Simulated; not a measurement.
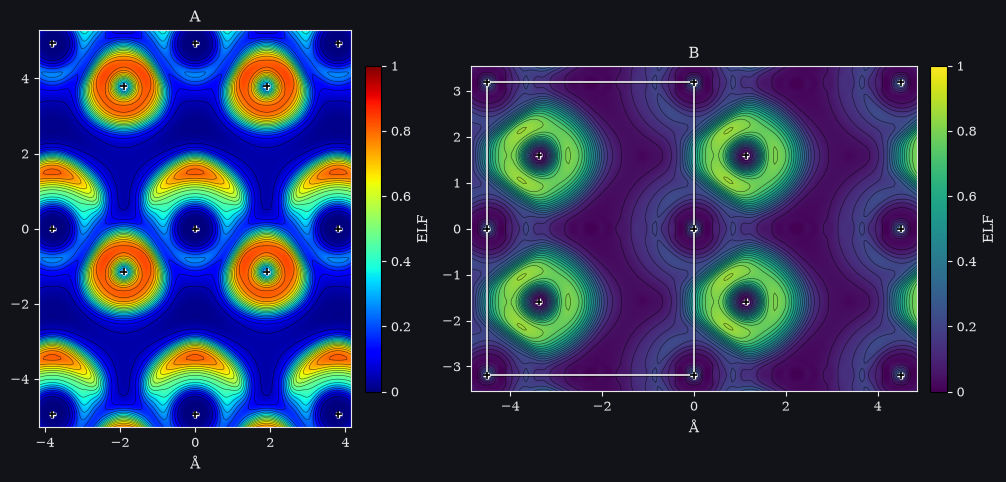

The ELF of 2 systems, each on a plane through atoms (crosses mark nuclei in the plane).

Level of theory: DFT r2SCAN, scalar-relativistic, plane waves, PAW.

System 1: GaN, the (011) plane of the conventional cell. Space group F-43m; a cell that goes back to a database of computed crystals (as listed there, or changed since), not necessarily the ambient phase.

System 2: SnO, the (010) plane of the calculation cell. Space group P4/nmm; a cell that goes back to a database of computed crystals (as listed there, or changed since), not necessarily the ambient phase.

```xyz
8
Lattice="2.6924 -2.6924 0.0000 2.6924 2.6924 0.0000 0.0000 0.0000 9.8814" Properties=species:S:1:pos:R:3 pbc="T T T"
Sn    2.6924   -1.3467    8.5582
Sn    2.6924    1.3467    1.3231
Sn    2.6924   -1.3457    3.6176
Sn    2.6924    1.3457    6.2638
O     1.3462    0.0005    2.4703
O     4.0386   -0.0005    7.4110
O     1.3462   -0.0005    7.4110
O     4.0386    0.0005    2.4703
```

**Match each panel to its system.**

Panel A is system 2, SnO: the plane holds Sn and O. Sn–O (2.22 Å): the ELF peaks at about 0.85 in the valence shell of O, 0.6 Å from its nucleus, and is about 0.20 at the midpoint; no localised pair shows between them. Panel B is system 1, GaN: the plane holds Ga and N. Ga–N (1.95 Å): the ELF peaks at about 0.85 in the valence shell of N, 0.7 Å from its nucleus, and is about 0.50 at the midpoint.

Wall time of the runs with 8 atoms in the input: r2SCAN single point, 15 s on one thread of Intel Xeon Platinum 8488C (Sapphire Rapids); r2SCAN cell relaxation, 1.9 min on 2 threads of Arm Neoverse V1. The times give a sense of scale, and aren't a controlled comparison. The hosts were shared, so the times are rough. The program was a development build.
